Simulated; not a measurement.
**What a change does: geometry relaxation on WN2**

System: WN2 (P6₃/mmc, 6 atoms in the cell).
Method of run 1: DFT PBEsol, scalar-relativistic, plane waves, PAW, no spin polarisation.

The structure derives from a Materials Project entry. Text and figures count atoms from 1; the logs count them from 0 in places.

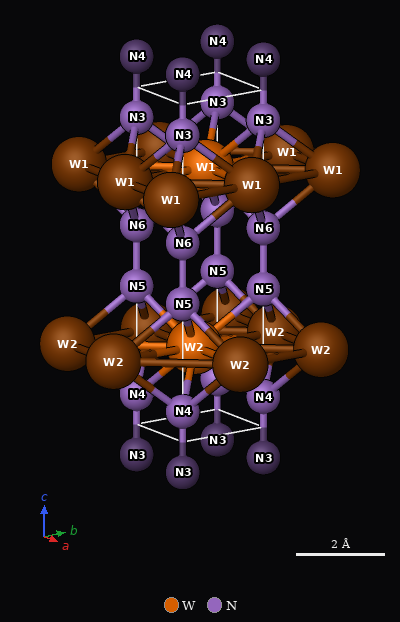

Figure 1. The input geometry (ball-and-stick view of the cell of the calculation, seen slightly off an axis; neighbours outside the cell are drawn fainter; atoms are numbered from 1 in the order of the input).

## The input, run 1
```yaml
crystal:
  lattice:
    - [2.9225578915, 0.0, 0.0]
    - [-1.4612789458, 2.5310093781, 0.0]
    - [0.0, 0.0, 7.76139633]
  atoms:
    - { symbol: W, position: [0.3333333333, 0.6666666667, 0.75] }
    - { symbol: W, position: [0.6666666667, 0.3333333333, 0.25] }
    - { symbol: "N", position: [0.0, 0.0, 0.9095909] }
    - { symbol: "N", position: [0.0, 0.0, 0.0904091] }
    - { symbol: "N", position: [0.0, 0.0, 0.4095909] }
    - { symbol: "N", position: [0.0, 0.0, 0.5904091] }
basis:
  ecutwfc: 420
kpoints:
  mp_grid: { grid: [12, 12, 4] }
hamiltonian:
  xc: pbesol
scf:
  occupations: { method: gaussian, width: 0.02 }
output:
  forces: true
  stress: true
  eigenvalues: true
relax:
  adjacent_minimum: "off"
  f_tol: 0.01
  max_steps: 60
  cell: { stress_tol: 0.05 }
```

Launched with:
```bash
dft run input.yaml --threads 1 --pin off --max-ram 2560MiB --backend cpu --events-out ev --progress --plain --runs-dir out
```

Hardware: 1 thread of Intel Xeon @ 2.70GHz, 189 GiB of memory available, shared host.

## Output, shortened to warnings, some set-up lines, iterations and results (run 1)
```
Basis set: ecut = 420 eV, 1117 PW (Γ), exchange–correlation on 40×40×108 points (8 copies of the dense FFT grid, shifted against one another)
Symmetry: 24 space group operations
k-points: 57 of 576
Initial density: superposition of atomic densities (neutral atoms: chi_scale 0, normalization atom), corrected by the library's trained network
[...]
SCF iter   1: F=—  HF=-22029.925019 eV  |F-HF|=—  |Δ(HF+E_count)|=         —  Δρ=2.29e-2  dr2=2.95e-1  ethr=1.77e-3  ⟨swp⟩=6.1  Hψ=7632  notcnv=0
SCF iter   2: F=—  HF=-22029.878939 eV  |F-HF|=—  |Δ(HF+E_count)|=   4.61e-2  Δρ=9.21e-3  dr2=5.03e-2  ethr=6.16e-4  ⟨swp⟩=1.8  Hψ=2353  notcnv=0  defer=91
SCF iter   3: F=—  HF=-22029.870265 eV  |F-HF|=—  |Δ(HF+E_count)|=   8.67e-3  Δρ=1.59e-3  dr2=1.21e-3  ethr=1.05e-4  ⟨swp⟩=2.0  Hψ=2413  notcnv=0  defer=93
SCF iter   4: F=—  HF=-22029.870063 eV  |F-HF|=—  |Δ(HF+E_count)|=   2.02e-4  Δρ=2.06e-4  dr2=2.01e-5  ethr=2.53e-6  ⟨swp⟩=2.0  Hψ=2378  notcnv=0  defer=93
SCF iter   5: F=—  HF=-22029.870062 eV  |F-HF|=—  |Δ(HF+E_count)|=   7.15e-7  Δρ=5.77e-5  dr2=1.86e-6  ethr=4.18e-8  ⟨swp⟩=2.1  Hψ=2544  notcnv=0  defer=93
[... 55 lines ...]
SCF iter   5: F=-22029.889093 eV  HF=-22029.889093 eV  |F-HF|=1.09e-11  |Δ(HF+E_count)|=  1.82e-11  Δρ=6.40e-9  dr2=1.48e-14  ethr=1.00e-12  ⟨swp⟩=1.0  Hψ=1710  notcnv=0
SCF iter   6: F=-22029.889093 eV  HF=-22029.889093 eV  |F-HF|=7.28e-12  |Δ(HF+E_count)|=  2.18e-11  Δρ=2.55e-9  dr2=9.09e-16  ethr=1.00e-12  ⟨swp⟩=1.0  Hψ=1710  notcnv=0
SCF iter   7: F=-22029.889093 eV  HF=-22029.889093 eV  |F-HF|=3.64e-12  |Δ(HF+E_count)|=  3.64e-12  Δρ=1.07e-9  dr2=3.10e-16  ethr=1.00e-12  ⟨swp⟩=1.9  Hψ=3923  notcnv=0
SCF 8 converged in 7 iterations: F = -22029.889093 eV  dr2 = 3.10e-16
relax step   8: F+E_penalty+E_count = -22029.88909333 eV  Δ(F+E_penalty+E_count) = +2.690e-5 eV  max|allowed force component| = 5.052e-5 eV/Å  Δτ_max = 0.0000 Å  P = -0.001 …
basis re-selected at this cell: Δ(F+E_penalty+E_count) = +2.690e-5 eV, ΔP = +0.000 GPa vs the last step (what re-selecting the basis moved, of the pressure what is left beyond the Pulay correction that the steps carried, after the strain that the cell walked since its last selection, with what the …
SCF converged after 7 iterations
Free energy (F): -22029.889093 eV
Harris-Foulkes:  -22029.889093 eV  (|F-HF|=3.64e-12)
Internal energy: -22029.889093 eV  (E = F + TS)
E sigma→0 (E₀):  -22029.889093 eV
Fermi energy:    18.441494 eV
--- Per-component energies (eV) ---
  E_band       = -163.712784
  E_kinetic    = 1432.914592
  E_local      = -2091.132501  (includes V_loc(G=0)·N_el)
  E_nonlocal   = 185.989725
  E_hartree    = 711.221692
  E_xc         = -769.632956
  E_vxc        = -782.723052  (∫ρ·V_xc dr)
  E_paw        = -17362.118166  (= ΣΔE_a)
  E_vpaw       = -331.205190  (= ΣTr[D̂ρ^β])
  E_aug_tail   = 0.000257  (compensation charges beyond the density's cutoff)
  E_ewald      = -4137.687717
  E_core_change = 0.555980  (= ΣΔE_core)
  E_smearing   = -0.000000  (= −TS)
  E_closure    = -0.000000  (closes the sum)
  Σ components = -22029.889093   (vs F -22029.889093, Δ=0.00e0)
--- Forces (eV/Å), atoms counted from 1 ---
  atom   1  W     -0.00000000    -0.00000000     0.00000000
  atom   2  W      0.00000000     0.00000000    -0.00000000
  atom   3  N     -0.00000000    -0.00000000    -0.00005052
  atom   4  N      0.00000000     0.00000000     0.00005052
  atom   5  N      0.00000000     0.00000000    -0.00005052
  atom   6  N     -0.00000000    -0.00000000     0.00005052
  max |Σ_I F_I| component: 1.20e-16 eV/Å
--- Stress (GPa, compression-positive) ---
       -0.000637       0.000000      -0.000000
       -0.000000      -0.000637      -0.000000
       -0.000000      -0.000000      -0.002492
  P = ⅓ Tr σ = -0.0013 GPa (-0.013 kbar)
--- Relaxed structure (6 steps of the walk, 6 accepted, 2 SCFs on fresh bases) ---
  F+E_penalty+E_count = -22029.88909333 eV   max|allowed force component| = 5.052e-5 eV/Å   (the final SCF, on the basis selected at the relaxed cell)
  cell:  # Å, volume = 56.4284 Å³
    - [2.9015168038324677, 2.8659614752529163e-11, 0.0]
    - [-1.450758401941054, 2.512787261612017, 0.0]
    - [0.0, 0.0, 7.739578076591751]
  atoms:
[...]
```

The input of run 2 differs as follows (lines with − go, lines with + come):
```diff
-  ecutwfc: 420
+  ecutwfc: 500
-  xc: pbesol
+  xc: r2scan
```

How does run 2 compare with run 1?

The total energies belong to different methods, so their difference says nothing on which is more stable or more accurate. The gap on the mesh goes from 1.32 to 1.46 eV. The volume per atom goes from 9.40 to 9.51 Å³. The functional changes from PBEsol to r2SCAN. The SCF takes 28 iterations over all geometry steps against 49.

## Output, shortened to warnings, some set-up lines, iterations and results (run 2)
```
Basis set: ecut = 500 eV, 1457 PW (Γ), exchange–correlation on 96×96×240 points (64 copies of the dense FFT grid, shifted against one another)
Symmetry: 24 space group operations
k-points: 57 of 576
Initial density: superposition of atomic densities (neutral atoms: chi_scale 0, normalization atom), corrected by the library's trained network
[...]
SCF iter   1: F=—  HF=-22335.804919 eV  |F-HF|=—  |Δ(HF+E_count)|=         —  Δρ=1.51e-2  dr2=6.81e-2  dr2_τ=5.83e-1  ethr=1.77e-3  ⟨swp⟩=6.1  Hψ=7673  notcnv=0
SCF iter   2: F=—  HF=-22336.019099 eV  |F-HF|=—  |Δ(HF+E_count)|=   2.14e-1  Δρ=8.78e-3  dr2=2.43e-2  dr2_τ=3.65e-3  ethr=1.42e-4  ⟨swp⟩=2.0  Hψ=3306  notcnv=0  defer=92
SCF iter   3: F=—  HF=-22336.023458 eV  |F-HF|=—  |Δ(HF+E_count)|=   4.36e-3  Δρ=4.66e-3  dr2=6.00e-3  dr2_τ=7.24e-4  ethr=5.06e-5  ⟨swp⟩=2.3  Hψ=2447  notcnv=0  defer=92
SCF iter   4: F=—  HF=-22336.025509 eV  |F-HF|=—  |Δ(HF+E_count)|=   2.05e-3  Δρ=7.90e-4  dr2=3.59e-4  dr2_τ=2.43e-5  ethr=1.25e-5  ⟨swp⟩=2.0  Hψ=2666  notcnv=0  defer=92
SCF iter   5: F=—  HF=-22336.025500 eV  |F-HF|=—  |Δ(HF+E_count)|=   8.62e-6  Δρ=9.35e-5  dr2=4.60e-6  dr2_τ=3.44e-7  ethr=7.47e-7  ⟨swp⟩=2.0  Hψ=2299  notcnv=0  defer=92
[... 30 lines ...]
SCF iter   2: F=—  HF=-22336.028428 eV  |F-HF|=—  |Δ(HF+E_count)|=   7.51e-7  Δρ=1.10e-5  dr2=7.67e-9  dr2_τ=8.74e-9  ethr=5.66e-11  ⟨swp⟩=3.0  Hψ=3214  notcnv=0
SCF iter   3: F=—  HF=-22336.028428 eV  |F-HF|=—  |Δ(HF+E_count)|=   1.12e-8  Δρ=8.72e-7  dr2=5.33e-10  dr2_τ=1.17e-10  ethr=1.60e-11  ⟨swp⟩=2.4  Hψ=3081  notcnv=0
SCF iter   4: F=-22336.028428 eV  HF=-22336.028428 eV  |F-HF|=2.18e-11  |Δ(HF+E_count)|=  1.46e-11  Δρ=3.29e-7  dr2=4.58e-11  dr2_τ=6.35e-12  ethr=1.00e-12  ⟨swp⟩=4.6  …
SCF 6 converged in 4 iterations: F = -22336.028428 eV  dr2 = 4.58e-11
relax step   6: F+E_penalty+E_count = -22336.02842797 eV  Δ(F+E_penalty+E_count) = +2.433e-4 eV  max|allowed force component| = 3.507e-4 eV/Å  Δτ_max = 0.0000 Å  P = -0.001 …
basis re-selected at this cell: Δ(F+E_penalty+E_count) = +2.433e-4 eV, ΔP = -0.001 GPa vs the last step (what re-selecting the basis moved, of the pressure what is left beyond the Pulay correction that the steps carried, after the strain that the cell walked since its last selection, with what the …
SCF converged after 4 iterations
Free energy (F): -22336.028428 eV
Harris-Foulkes:  -22336.028428 eV  (|F-HF|=2.18e-11)
Internal energy: -22336.028428 eV  (E = F + TS)
E sigma→0 (E₀):  -22336.028428 eV
Fermi energy:    18.210004 eV
--- Per-component energies (eV) ---
  E_band       = -210.443248
  E_kinetic    = 1435.792875
  E_local      = -2109.632064  (includes V_loc(G=0)·N_el)
  E_nonlocal   = 180.068238
  E_hartree    = 720.270986
  E_xc         = -737.394874
  E_vxc        = -858.863175  (∫ρ·V_xc dr)
  E_paw        = -17701.470851  (= ΣΔE_a)
  E_vpaw       = -344.537225  (= ΣTr[D̂ρ^β])
  E_aug_tail   = -0.000006  (compensation charges beyond the density's cutoff)
  E_vtau       = 46.185988  (kinetic-family band-sum trace: ∫τ·v_τ [+ j·A + Jᵃ·Aᵃ] dr)
  E_ewald      = -4122.368576
  E_core_change = -1.294156  (= ΣΔE_core)
  E_smearing   = -0.000000  (= −TS)
  E_closure    = -0.000000  (closes the sum)
  Σ components = -22336.028428   (vs F -22336.028428, Δ=0.00e0)
--- Forces (eV/Å), atoms counted from 1 ---
  atom   1  W     -0.00000000     0.00000000     0.00000000
  atom   2  W      0.00000000    -0.00000000     0.00000000
  atom   3  N      0.00000000     0.00000000    -0.00035075
  atom   4  N     -0.00000000     0.00000000     0.00035075
  atom   5  N      0.00000000    -0.00000000    -0.00035075
  atom   6  N      0.00000000     0.00000000     0.00035075
  max |Σ_I F_I| component: 1.30e-16 eV/Å
--- Stress (GPa, compression-positive) ---
       -0.007828       0.000000       0.000000
        0.000000      -0.007828      -0.000000
        0.000000      -0.000000       0.013516
  P = ⅓ Tr σ = -0.0007 GPa (-0.007 kbar)
--- Relaxed structure (5 steps of the walk, 5 accepted, 1 SCFs on fresh bases) ---
  F+E_penalty+E_count = -22336.02842797 eV   max|allowed force component| = 3.507e-4 eV/Å   (the final SCF, on the basis selected at the relaxed cell)
  cell:  # Å, volume = 57.0426 Å³
    - [2.9159031652748415, 2.8801714940174642e-11, 0.0]
    - [-1.457951582662364, 2.5252462160890663, 0.0]
[...]
```

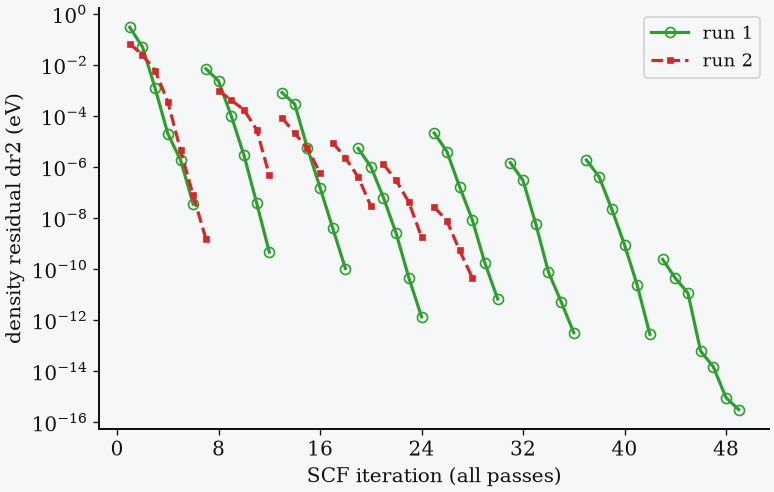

Figure 2. Convergence of the two runs: density residual dr2 against the SCF iteration. A break in a curve parts two SCF passes. Run 1 takes 49 iterations in all, and run 2 takes 28.

## The two runs side by side

| quantity | run 1 | run 2 |
| --- | --- | --- |
| outcome | converged | converged |
| free energy per atom (eV) | −3671.6482 | −3722.6714 |
| gap on the mesh (eV) | 1.32 | 1.46 |
| pressure (GPa) | 0.00 | 0.00 |
| volume per atom (Å³) | 9.40 | 9.51 |
| largest force (eV/Å) | 0.000 | 0.000 |
| SCF iterations | 49 | 28 |
| irreducible k-points | 57 | 57 |
| wall time (shared host) | 40 s | 55 s |

For both runs: Spin–orbit coupling is left out, which matters for W.
